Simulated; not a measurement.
**Cs3O: one candidate structure**

Where does Cs3O go from the start given, structure reported for this formula (P6_3/mcm, No. 193)?

The COD entry's cell or inner coordinates are ideal or old and differ from later refinements, so a difference from it is no clean test against experiment.

Method: DFT PBE, scalar-relativistic, plane waves, PAW.

3 further runs of the same task are left out: 3 set aside as unsound or not needed.

### 1 The structure to begin with

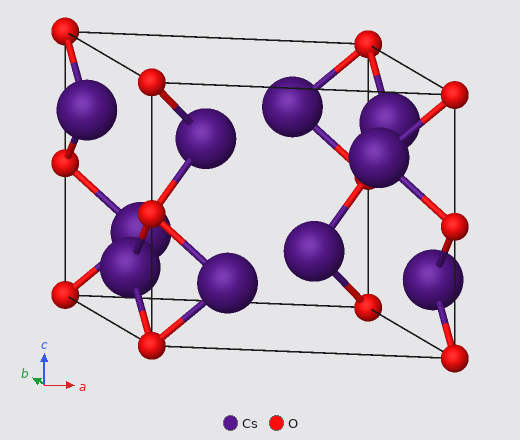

Start, viewed slightly off an axis; caesium purple, oxygen red. Atoms on the faces are drawn again on the opposite ones.

Structure file:

```cif
data_structure
_symmetry_space_group_name_H-M 'P6_3/mcm'
_symmetry_Int_Tables_number 193
_cell_length_a 8.7800
_cell_length_b 8.7800
_cell_length_c 7.5200
_cell_angle_alpha 90.000
_cell_angle_beta 90.000
_cell_angle_gamma 120.000
_cell_volume 502.04
loop_
_atom_site_label
_atom_site_type_symbol
_atom_site_symmetry_multiplicity
_atom_site_Wyckoff_symbol
_atom_site_fract_x
_atom_site_fract_y
_atom_site_fract_z
_atom_site_occupancy
Cs1 Cs 6 g 0.25000 0.00000 0.25000 1
O1 O 2 b 0.00000 0.00000 0.00000 1
```

### 2 A first look at the start

The input, input.yaml:

```yaml
crystal:
  lattice:
    - [8.7799986814, 0.0, 0.0]
    - [-4.3899993407, 7.6037019033, 0.0]
    - [0.0, 0.0, 7.52]
  atoms:
    - { symbol: Cs, position: [0.25, 0.0, 0.25] }
    - { symbol: Cs, position: [0.25, 0.25, 0.75] }
    - { symbol: Cs, position: [0.0, 0.25, 0.25] }
    - { symbol: Cs, position: [0.75, 0.0, 0.75] }
    - { symbol: Cs, position: [0.75, 0.75, 0.25] }
    - { symbol: Cs, position: [0.0, 0.75, 0.75] }
    - { symbol: O, position: [0.0, 0.0, 0.0] }
    - { symbol: O, position: [0.0, 0.0, 0.5] }
basis:
  ecutwfc: 420
kpoints:
  mp_grid: { grid: [3, 3, 4] }
hamiltonian:
  xc: pbe
scf:
  occupations: { method: gaussian, width: 0.1 }
  lower_state_search: "off"
output:
  forces: true
  stress: true
  eigenvalues: true
```

The run is started by

```sh
dft run input.yaml --threads 1 --pin off --max-ram 2560MiB --backend cpu --events-out ev --progress --plain --runs-dir out
```

Standard output, cut to the lines that bear on the results:

```text
[...]
SCF converged after 9 iterations
Free energy (F): -35160.783912 eV
[...]
E sigma→0 (E₀):  -35160.766852 eV
Entropy (-TS):   -0.034121 eV (-4.265 meV/atom)
Fermi energy:    3.696500 eV
[...]
--- Forces (eV/Å), atoms counted from 1 ---
  atom   1  Cs    -0.02940171     0.00000000     0.00000000
  atom   2  Cs    -0.01470085    -0.02546263     0.00000000
  atom   3  Cs     0.01470085    -0.02546263     0.00000000
  atom   4  Cs     0.02940171    -0.00000000     0.00000000
  atom   5  Cs     0.01470085     0.02546263     0.00000000
  atom   6  Cs    -0.01470085     0.02546263     0.00000000
  atom   7  O     -0.00000000     0.00000000     0.00000000
  atom   8  O      0.00000000     0.00000000    -0.00000000
[...]
--- Stress (GPa, compression-positive) ---
        0.012286       0.000000       0.000000
        0.000000       0.012286       0.000000
        0.000000       0.000000      -0.003431
  P = ⅓ Tr σ = 0.0070 GPa (0.070 kbar)
--- Band table (eV; the first three rows and the last of 9) ---
[...]
```

It took 13 s on 1 thread of Arm Neoverse V2, shared host; peak memory 0.66 GiB.

From the probe: pressure 0.0 GPa, largest force 0.03 eV/Å, gap on this mesh none (metal). The gap decides the next run's mesh: 6×6×6 points.

### 3 Relaxing cell and atoms

input.yaml, as its differences from that of step 2:

```diff
@@ -17,3 +17,3 @@
 kpoints:
-  mp_grid: { grid: [3, 3, 4] }
+  mp_grid: { grid: [6, 6, 6] }
 hamiltonian:
@@ -22,3 +22,2 @@
   occupations: { method: gaussian, width: 0.1 }
-  lower_state_search: "off"
 output:
@@ -27 +26,6 @@
   eigenvalues: true
+relax:
+  adjacent_minimum: "off"
+  f_tol: 0.01
+  max_steps: 80
+  cell: { stress_tol: 0.05 }
```

The run is started by

```sh
dft run input.yaml --threads 1 --pin off --max-ram 2560MiB --backend cpu --events-out ev --progress --plain --runs-dir out
```

Standard output:

```text
Warning: RAYON_NUM_THREADS=1 ignored (pool sized by the plan → 1); use --threads N
Engine: dft, aarch64-unknown-linux-gnu
Pseudopotentials: kind: paw
Pseudopotential: Cs, paw, valence charge 9, recommended cutoff 420 eV (normal), Cs.paw
Pseudopotential: O, paw, valence charge 6, recommended cutoff 420 eV (normal), O.paw
Functional definition: PBE
  parameter kappa = 0.804
  parameter beta = 0.06672455060314922
  exchange = pbe_x(kappa = kappa, mu = beta*pi^2/3)
  correlation = pbe_c(beta = beta)
Crystal: 8 atoms, lattice volume = 502.039 Å³
Basis set: ecut = 420 eV, 9859 PW (Γ), exchange–correlation on 120×120×108 points (8 copies of the dense FFT grid, shifted against one another)
Bands: 41, of which v1, the nominal top of the filled ones, is band 33 counted from 1 (32 counted from 0)
Symmetry: 24 space group operations
Space group: P63/mcm (ITA 193), of the structure as read, at distance tolerance 7.9e-5 Å
k-points: 28 of 216
Non-local potential: Cs, projectors of the file, l = 0: 3, l = 1: 2, l = 2: 2, l = 3: 2
Non-local potential: O, projectors of the file, l = 0: 2, l = 1: 2, l = 2: 1
PAW form: soft (Blöchl's): semilocal exchange-correlation on the pseudo side does not see the compensation charge
PAW one-centre angular grid: Cs, 194 points (default); XC on 64 Gauss nodes
PAW one-centre angular grid: O, 110 points (default); XC on 64 Gauss nodes
Initial density: superposition of atomic densities (neutral atoms: chi_scale 0, normalization atom), corrected by the library's trained network
Initial wavefunctions: pseudopotential atomic-orbital guess
Functional: x = pbe(κ = 0.804, μ = 0.2195149727645171), c = pbe(β = 0.06672455060314922)
SCF iter   1: F=—  HF=-35160.932334 eV  |F-HF|=—  |Δ(HF+E_count)|=         —  Δρ=8.73e-3  dr2=9.22e-1  ethr=1.77e-3  ⟨swp⟩=10.9  Hψ=6346  notcnv=0
preconditioner: auto → LDOS  [metal: Δε(μ)=0.025 eV  Ē_g=8.554 eV  σ=0.100 eV  W_gap=0.14  n_scr=70 (ndim 8)  ℏωp=11.7 eV  f_vac=0.042  D(μ)=4.16/eV (n_scr^D=20)  β→1.0]
SCF iter   2: F=—  HF=-35160.829635 eV  |F-HF|=—  |Δ(HF+E_count)|=   1.03e-1  Δρ=6.48e-3  dr2=2.04e-1  ethr=1.40e-3  ⟨swp⟩=2.2  Hψ=1734  notcnv=0  defer=46
SCF iter   3: F=—  HF=-35160.800376 eV  |F-HF|=—  |Δ(HF+E_count)|=   2.93e-2  Δρ=2.21e-3  dr2=2.08e-2  ethr=3.09e-4  ⟨swp⟩=2.0  Hψ=1994  notcnv=0  defer=54
SCF iter   4: F=—  HF=-35160.798075 eV  |F-HF|=—  |Δ(HF+E_count)|=   2.30e-3  Δρ=3.32e-4  dr2=1.61e-3  ethr=3.15e-5  ⟨swp⟩=2.0  Hψ=2061  notcnv=0  defer=55
SCF iter   5: F=—  HF=-35160.798026 eV  |F-HF|=—  |Δ(HF+E_count)|=   4.96e-5  Δρ=1.25e-4  dr2=2.01e-4  ethr=2.43e-6  ⟨swp⟩=2.0  Hψ=1849  notcnv=0  defer=55
SCF iter   6: F=—  HF=-35160.798146 eV  |F-HF|=—  |Δ(HF+E_count)|=   1.20e-4  Δρ=3.40e-5  dr2=2.03e-5  ethr=3.05e-7  ⟨swp⟩=2.3  Hψ=1897  notcnv=0  defer=55
SCF iter   7: F=—  HF=-35160.798314 eV  |F-HF|=—  |Δ(HF+E_count)|=   1.69e-4  Δρ=6.95e-6  dr2=5.99e-7  ethr=3.07e-8  ⟨swp⟩=2.0  Hψ=1799  notcnv=0  defer=55
SCF iter   8: F=-35160.798316 eV  HF=-35160.798316 eV  |F-HF|=3.42e-8  |Δ(HF+E_count)|=   1.23e-6  Δρ=1.69e-6  dr2=2.27e-8  ethr=1.52e-10  ⟨swp⟩=14.7  Hψ=6117  notcnv=0
SCF 1 converged in 8 iterations: F = -35160.798316 eV  dr2 = 2.27e-8
relax step   1: F+E_penalty+E_count = -35160.79831562 eV  Δ(F+E_penalty+E_count) = +0.000e0 eV  max|allowed force component| = 3.051e-2 eV/Å  Δτ_max = 0.0000 Å  P = +0.007 GPa  Ω = 502.039 Å³  (8 SCF iters, dr2 threshold 1.00e-7 eV, accepted)
Crystal: 8 atoms, lattice volume = 507.122 Å³
Basis set: ecut = 420 eV, 9931 PW (Γ), exchange–correlation on 120×120×108 points (8 copies of the dense FFT grid, shifted against one another)
Initial density: handed on by an earlier stage of this run
Initial wavefunctions: those handed on with the density
iter 1 solved again at ethr=2.72e-5 eV; its pass at ethr=3.10e-3 eV (dr2=1.80e-2 eV) is discarded
SCF iter   1: F=—  HF=-35160.800144 eV  |F-HF|=—  |Δ(HF+E_count)|=         —  Δρ=1.71e-3  dr2=2.25e-2  ethr=2.72e-5  ⟨swp⟩=3.0  Hψ=5952  notcnv=0
preconditioner: auto → Kerker (q_TF=auto, 1.942 Å⁻¹)  [metal: Δε(μ)=0.027 eV  Ē_g=8.770 eV  σ=0.100 eV  W_gap=0.15  n_scr=70 (ndim 8)  ℏωp=11.7 eV  f_vac=0.000  D(μ)=3.68/eV (n_scr^D=8)]
SCF iter   2: F=—  HF=-35160.798060 eV  |F-HF|=—  |Δ(HF+E_count)|=   2.08e-3  Δρ=1.23e-3  dr2=6.18e-3  ethr=2.72e-5  ⟨swp⟩=2.0  Hψ=1901  notcnv=0
SCF iter   3: F=—  HF=-35160.797067 eV  |F-HF|=—  |Δ(HF+E_count)|=   9.92e-4  Δρ=3.28e-4  dr2=1.45e-3  ethr=9.37e-6  ⟨swp⟩=2.0  Hψ=1876  notcnv=0
SCF iter   4: F=—  HF=-35160.796834 eV  |F-HF|=—  |Δ(HF+E_count)|=   2.33e-4  Δρ=7.25e-5  dr2=1.82e-4  ethr=2.20e-6  ⟨swp⟩=2.9  Hψ=1847  notcnv=0
SCF iter   5: F=—  HF=-35160.796788 eV  |F-HF|=—  |Δ(HF+E_count)|=   4.63e-5  Δρ=2.47e-5  dr2=1.37e-5  ethr=2.76e-7  ⟨swp⟩=2.4  Hψ=1797  notcnv=0
SCF iter   6: F=—  HF=-35160.796937 eV  |F-HF|=—  |Δ(HF+E_count)|=   1.49e-4  Δρ=1.12e-5  dr2=3.01e-6  ethr=2.08e-8  ⟨swp⟩=2.1  Hψ=2046  notcnv=0
SCF iter   7: F=—  HF=-35160.796938 eV  |F-HF|=—  |Δ(HF+E_count)|=   1.10e-6  Δρ=5.17e-6  dr2=3.96e-7  ethr=4.56e-9  ⟨swp⟩=2.1  Hψ=1801  notcnv=0
SCF iter   8: F=-35160.796939 eV  HF=-35160.796939 eV  |F-HF|=3.02e-8  |Δ(HF+E_count)|=   2.34e-7  Δρ=1.38e-6  dr2=2.57e-8  ethr=8.81e-11  ⟨swp⟩=5.7  Hψ=5836  notcnv=0
SCF 2 converged in 8 iterations: F = -35160.796939 eV  dr2 = 2.57e-8
relax step   2: F+E_penalty+E_count = -35160.79693853 eV  Δ(F+E_penalty+E_count) = +1.377e-3 eV  max|allowed force component| = 5.951e-2 eV/Å  Δτ_max = 0.0293 Å  P = +0.115 GPa  Ω = 507.122 Å³  energy of the carried Pulay correction = -1.534e-3 eV  (8 SCF iters, dr2 threshold 5.82e-8 eV, accepted)
Crystal: 8 atoms, lattice volume = 507.127 Å³
Basis set: ecut = 420 eV, 9919 PW (Γ), exchange–correlation on 120×120×108 points (8 copies of the dense FFT grid, shifted against one another)
iter 1 solved again at ethr=3.33e-6 eV; its pass at ethr=3.10e-3 eV (dr2=2.19e-3 eV) is discarded
SCF iter   1: F=—  HF=-35160.800024 eV  |F-HF|=—  |Δ(HF+E_count)|=         —  Δρ=5.38e-4  dr2=2.49e-3  ethr=3.33e-6  ⟨swp⟩=2.3  Hψ=5428  notcnv=0
preconditioner: auto → Kerker (q_TF=auto, 1.942 Å⁻¹)  [metal: Δε(μ)=0.031 eV  Ē_g=8.714 eV  σ=0.100 eV  W_gap=0.17  n_scr=70 (ndim 8)  ℏωp=11.7 eV  f_vac=0.000  D(μ)=3.74/eV (n_scr^D=8)]
SCF iter   2: F=—  HF=-35160.799779 eV  |F-HF|=—  |Δ(HF+E_count)|=   2.45e-4  Δρ=3.85e-4  dr2=6.99e-4  ethr=3.33e-6  ⟨swp⟩=2.0  Hψ=1899  notcnv=0
SCF iter   3: F=—  HF=-35160.799673 eV  |F-HF|=—  |Δ(HF+E_count)|=   1.06e-4  Δρ=1.13e-4  dr2=2.51e-4  ethr=1.06e-6  ⟨swp⟩=2.0  Hψ=1876  notcnv=0
SCF iter   4: F=—  HF=-35160.799620 eV  |F-HF|=—  |Δ(HF+E_count)|=   5.26e-5  Δρ=3.53e-5  dr2=5.32e-5  ethr=3.80e-7  ⟨swp⟩=2.8  Hψ=1897  notcnv=0
SCF iter   5: F=—  HF=-35160.799756 eV  |F-HF|=—  |Δ(HF+E_count)|=   1.36e-4  Δρ=1.14e-5  dr2=3.35e-6  ethr=8.06e-8  ⟨swp⟩=2.4  Hψ=1781  notcnv=0
SCF iter   6: F=—  HF=-35160.799756 eV  |F-HF|=—  |Δ(HF+E_count)|=   3.07e-8  Δρ=4.70e-6  dr2=4.89e-7  ethr=5.08e-9  ⟨swp⟩=2.1  Hψ=1982  notcnv=0
SCF iter   7: F=-35160.799756 eV  HF=-35160.799756 eV  |F-HF|=3.06e-8  |Δ(HF+E_count)|=   2.28e-7  Δρ=1.75e-6  dr2=4.22e-8  ethr=3.35e-10  ⟨swp⟩=6.9  Hψ=5150  notcnv=0
SCF 3 converged in 7 iterations: F = -35160.799756 eV  dr2 = 4.22e-8
relax step   3: F+E_penalty+E_count = -35160.79975638 eV  Δ(F+E_penalty+E_count) = -2.818e-3 eV  max|allowed force component| = 1.084e-2 eV/Å  Δτ_max = 0.0095 Å  P = +0.049 GPa  Ω = 507.127 Å³  energy of the carried Pulay correction = -1.535e-3 eV  (7 SCF iters, dr2 threshold 2.21e-7 eV, accepted)
[... 12 lines left out ...]
relax step   4: F+E_penalty+E_count = -35160.79989743 eV  Δ(F+E_penalty+E_count) = -1.410e-4 eV  max|allowed force component| = 1.971e-3 eV/Å  Δτ_max = 0.0032 Å  P = +0.022 GPa  Ω = 509.868 Å³  energy of the carried Pulay correction = -2.356e-3 eV  (7 SCF iters, dr2 threshold 1.33e-8 eV, accepted)
[... 15 lines left out ...]
relax step   5: F+E_penalty+E_count = -35160.79920992 eV  Δ(F+E_penalty+E_count) = +6.875e-4 eV  max|allowed force component| = 2.940e-3 eV/Å  Δτ_max = 0.0076 Å  P = +0.005 GPa  Ω = 513.718 Å³  energy of the carried Pulay correction = -3.502e-3 eV  (9 SCF iters, accepted)
Initial wavefunctions: pseudopotential atomic-orbital guess (no wavefunctions were taken with the density)
iter 1 solved again at ethr=4.22e-6 eV; its pass at ethr=3.10e-3 eV (dr2=2.78e-3 eV) is discarded
SCF iter   1: F=—  HF=-35160.802852 eV  |F-HF|=—  |Δ(HF+E_count)|=         —  Δρ=7.36e-5  dr2=3.79e-6  ethr=4.22e-6  ⟨swp⟩=3.1  Hψ=8692  notcnv=0
eigensolver tolerance schedule: the retry pair's looser diagonalisation over-reported the residual by 733.68 of it (diagonalisation noise at 5405.44 of the residual, at the tolerance the schedule requests for it); recorded, not acted on — ethr = c·dr2/N_el stays at c = 1.0e-1
preconditioner: auto → Kerker (q_TF=auto, 1.938 Å⁻¹)  [metal: Δε(μ)=0.039 eV  Ē_g=8.724 eV  σ=0.100 eV  W_gap=0.22  n_scr=70 (ndim 8)  ℏωp=11.6 eV  f_vac=0.000  D(μ)=3.79/eV (n_scr^D=8)]
SCF iter   2: F=—  HF=-35160.803284 eV  |F-HF|=—  |Δ(HF+E_count)|=   4.32e-4  Δρ=3.76e-5  dr2=2.33e-6  ethr=5.74e-9  ⟨swp⟩=3.4  Hψ=2710  notcnv=0
SCF iter   3: F=—  HF=-35160.803356 eV  |F-HF|=—  |Δ(HF+E_count)|=   7.19e-5  Δρ=2.05e-5  dr2=4.43e-7  ethr=3.54e-9  ⟨swp⟩=2.0  Hψ=1901  notcnv=0
SCF iter   4: F=—  HF=-35160.803379 eV  |F-HF|=—  |Δ(HF+E_count)|=   2.30e-5  Δρ=1.31e-6  dr2=3.56e-9  ethr=6.72e-10  ⟨swp⟩=2.0  Hψ=1909  notcnv=0
SCF iter   5: F=—  HF=-35160.803379 eV  |F-HF|=—  |Δ(HF+E_count)|=   7.93e-9  Δρ=3.76e-7  dr2=6.00e-10  ethr=5.40e-12  ⟨swp⟩=2.0  Hψ=1996  notcnv=0
SCF iter   6: F=—  HF=-35160.803379 eV  |F-HF|=—  |Δ(HF+E_count)|=  7.06e-10  Δρ=1.33e-7  dr2=1.50e-10  ethr=1.00e-12  ⟨swp⟩=2.1  Hψ=1794  notcnv=0
SCF iter   7: F=-35160.803379 eV  HF=-35160.803379 eV  |F-HF|=7.28e-11  |Δ(HF+E_count)|=  3.64e-11  Δρ=5.69e-8  dr2=5.66e-11  ethr=1.00e-12  ⟨swp⟩=8.9  Hψ=4989  notcnv=0
SCF 6 converged in 7 iterations: F = -35160.803379 eV  dr2 = 5.66e-11
relax step   6: F+E_penalty+E_count = -35160.80337871 eV  Δ(F+E_penalty+E_count) = -4.169e-3 eV  max|allowed force component| = 2.866e-3 eV/Å  Δτ_max = 0.0000 Å  P = +0.019 GPa  Ω = 513.718 Å³  stress off target by 2.08e-2 GPa  SCF on the basis re-selected at this cell (its energy is not comparable with the rows above)  (7 SCF iters)
basis re-selected at this cell: Δ(F+E_penalty+E_count) = -4.169e-3 eV, ΔP = +0.014 GPa vs the last step (what re-selecting the basis moved, of the pressure what is left beyond the Pulay correction that the steps carried, after the strain that the cell walked since its last selection, with what the two solves' SCF thresholds leave and, on support functions, any second-order correction that the steps lacked; it is no measure of the basis error at this ecutwfc). This SCF's stress stands 2.08e-2 GPa from its target on what of the cell is left free (relax.cell.stress_tol is 5.00e-2 GPa) and its largest allowed force component is 2.87e-3 eV/Å (relax.f_tol is 1.00e-2 eV/Å): within both
SCF converged after 7 iterations
Free energy (F): -35160.803379 eV
Harris-Foulkes:  -35160.803379 eV  (|F-HF|=7.28e-11)
Internal energy: -35160.784417 eV  (E = F + TS)
E sigma→0 (E₀):  -35160.793898 eV
Entropy (-TS):   -0.018962 eV (-2.370 meV/atom)
Fermi energy:    3.548140 eV
--- Per-component energies (eV) ---
  E_band       = -474.983626
  E_kinetic    = 1202.828156
  E_local      = -4628.520833  (includes V_loc(G=0)·N_el)
  E_nonlocal   = 277.440488
  E_hartree    = 1907.932516
  E_xc         = -1194.648875
  E_vxc        = -948.773026  (∫ρ·V_xc dr)
  E_paw        = -30714.897480  (= ΣΔE_a)
  E_vpaw       = -193.828653  (= ΣTr[D̂ρ^β])
  E_aug_tail   = 0.004700  (compensation charges beyond the density's cutoff)
  E_ewald      = -2010.923089
  E_smearing   = -0.018962  (= −TS)
  E_closure    = 0.000000  (closes the sum)
  Σ components = -35160.803379   (vs F -35160.803379, Δ=0.00e0)
--- Forces (eV/Å), atoms counted from 1 ---
  atom   1  Cs    -0.00286601     0.00000000     0.00000000
  atom   2  Cs    -0.00143301    -0.00248204     0.00000000
  atom   3  Cs     0.00143301    -0.00248204     0.00000000
  atom   4  Cs     0.00286601    -0.00000000     0.00000000
  atom   5  Cs     0.00143301     0.00248204     0.00000000
  atom   6  Cs    -0.00143301     0.00248204     0.00000000
  atom   7  O     -0.00000000    -0.00000000     0.00000000
  atom   8  O     -0.00000000    -0.00000000    -0.00000000
  max |Σ_I F_I| component: 4.34e-19 eV/Å
--- Stress (GPa, compression-positive) ---
        0.017522      -0.000000       0.000000
        0.000000       0.017522       0.000000
        0.000000       0.000000       0.020820
  P = ⅓ Tr σ = 0.0186 GPa (0.186 kbar)
--- Band table (eV; the first three rows and the last of 28) ---
  k-point 0: bands = ["-19.4705", "-19.3667", "-19.3112", "-19.3112", "-19.2716", "-19.2716", "-12.4272", "-12.4146", "-6.6850", "-6.5996", "-6.5996", "-6.5644", "-6.5644", "-6.3738", "-6.3738", "-6.2891", "-6.2329", "-6.2281", "-6.0451", "-5.9386", "-5.9386", "-5.9098", "-5.8137", "-5.8137", "-5.7600", "-5.7600", "1.9401", "1.9401", "1.9713", "1.9713", "1.9806", "2.0576", "2.4724", "4.4094", "4.4383", "4.8091", "4.8091", "5.0305", "5.3998", "5.3998", "5.6264"]
  k-point 1: bands = ["-19.4637", "-19.3738", "-19.3085", "-19.3085", "-19.2743", "-19.2743", "-12.4258", "-12.4149", "-6.6660", "-6.6356", "-6.6356", "-6.5863", "-6.5863", "-6.3039", "-6.3039", "-6.2765", "-6.2560", "-6.2163", "-6.0579", "-5.9449", "-5.9449", "-5.9257", "-5.8104", "-5.8104", "-5.7635", "-5.7635", "1.9262", "1.9262", "1.9553", "1.9553", "1.9658", "1.9926", "2.6319", "4.1368", "4.4924", "4.8810", "4.8810", "5.3980", "5.4076", "5.4076", "5.4900"]
  k-point 2: bands = ["-19.4450", "-19.3932", "-19.3013", "-19.3013", "-19.2815", "-19.2815", "-12.4222", "-12.4159", "-6.6734", "-6.6734", "-6.6335", "-6.6335", "-6.6055", "-6.3826", "-6.1837", "-6.1748", "-6.1748", "-6.1714", "-6.0923", "-5.9791", "-5.9780", "-5.9780", "-5.8006", "-5.8006", "-5.7732", "-5.7732", "1.9021", "1.9021", "1.9213", "1.9213", "1.9216", "1.9316", "2.9653", "3.7459", "4.6503", "5.0691", "5.0691", "5.2001", "5.4478", "5.4478", "5.5852"]
  k-point 27: bands = ["-19.4182", "-19.4182", "-19.2920", "-19.2920", "-19.2920", "-19.2920", "-12.4184", "-12.4184", "-6.6658", "-6.6658", "-6.6658", "-6.6658", "-6.4883", "-6.4883", "-6.1200", "-6.1200", "-6.0724", "-6.0724", "-6.0606", "-6.0606", "-6.0606", "-6.0606", "-5.8079", "-5.8079", "-5.8079", "-5.8079", "1.9097", "1.9097", "1.9097", "1.9097", "2.0064", "2.0064", "3.9441", "3.9441", "3.9441", "3.9441", "4.4747", "4.4747", "5.8943", "5.8943", "5.8943"]
--- Relaxed structure (5 steps of the walk, 5 accepted, 1 SCFs on fresh bases) ---
  F+E_penalty+E_count = -35160.80337871 eV   max|allowed force component| = 2.866e-3 eV/Å   (the final SCF, on the basis selected at the relaxed cell)
  cell:  # Å, volume = 513.7184 Å³
    - [8.893330837108843, 0.0, 0.0]
    - [-4.446665418554422, 7.701850429195785, 0.0]
    - [0.0, 0.0, 7.500074299272376]
  atoms:
    - { symbol: Cs, position: [0.24652781689517617, 2.851774533706905e-20, 0.24999999999999994] }
    - { symbol: Cs, position: [0.24652781689517617, 0.24652781689517614, 0.7499999999999998] }
    - { symbol: Cs, position: [-1.3877787807814457e-17, 0.24652781689517614, 0.24999999999999994] }
    - { symbol: Cs, position: [0.7534721831048237, 2.851774533706908e-20, 0.7499999999999998] }
    - { symbol: Cs, position: [0.7534721831048238, 0.7534721831048239, 0.24999999999999994] }
    - { symbol: Cs, position: [1.1102230246251565e-16, 0.7534721831048239, 0.7499999999999998] }
    - { symbol: O, position: [2.1492274452306021e-19, 2.8517745337069035e-20, 1.8607825468335783e-35] }
    - { symbol: O, position: [2.1492274452306024e-19, 2.851774533706908e-20, 0.4999999999999999] }
```

It took 4.1 min on 1 thread of Arm Neoverse V2, shared host; peak memory 0.86 GiB.

The steps of the relaxation:

| step | energy from step 1 (eV/cell) | largest force component (eV/Å) | pressure (GPa) | volume (Å³) |
| --- | --- | --- | --- | --- |
| 1 | 0.0000 | 0.0305 | 0.01 | 502.04 |
| 2 | 0.0014 | 0.0595 | 0.11 | 507.12 |
| 3 | -0.0014 | 0.0108 | 0.05 | 507.13 |
| 4 | -0.0016 | 0.0020 | 0.02 | 509.87 |
| 5 | -0.0009 | 0.0029 | 0.00 | 513.72 |
| 6 | -0.0051 | 0.0029 | 0.02 | 513.72 |

Step 1 is the start. Step 6 repeats the geometry before it on a plane-wave basis chosen anew for that cell, so its energy need not be comparable with the rows above.

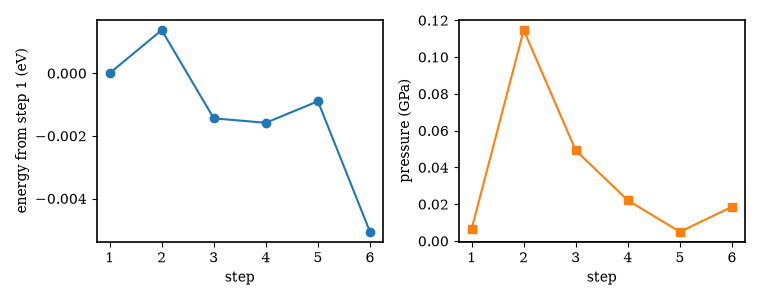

Energy and pressure along the relaxation.

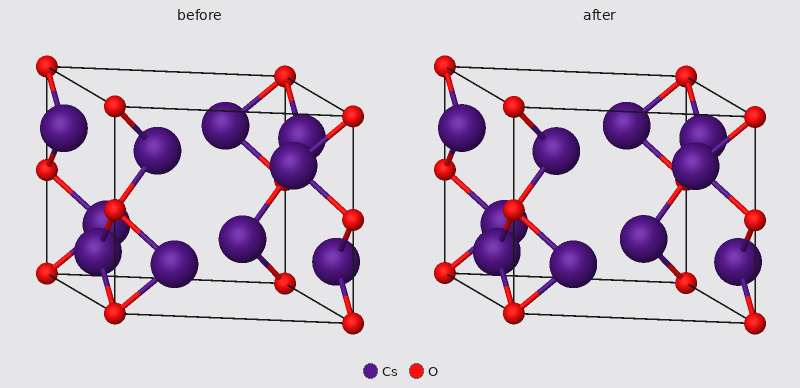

Before and after, at one scale.

|  | before | after | change |
| --- | --- | --- | --- |
| a (Å) | 8.780 | 8.893 | +1.3 % |
| b (Å) | 8.780 | 8.893 | +1.3 % |
| c (Å) | 7.520 | 7.500 | -0.3 % |
| volume (Å³/atom) | 62.75 | 64.21 | +2.3 % |
| shortest distance (Å) | 2.890 | 2.885 | -0.2 % |
| space group (0.01 Å) | P6_3/mcm | P6_3/mcm | same |

Forces and stress were held to the start's 24 operations: a distortion of lower symmetry was not tested.

(Continued in part 2 of 2.)
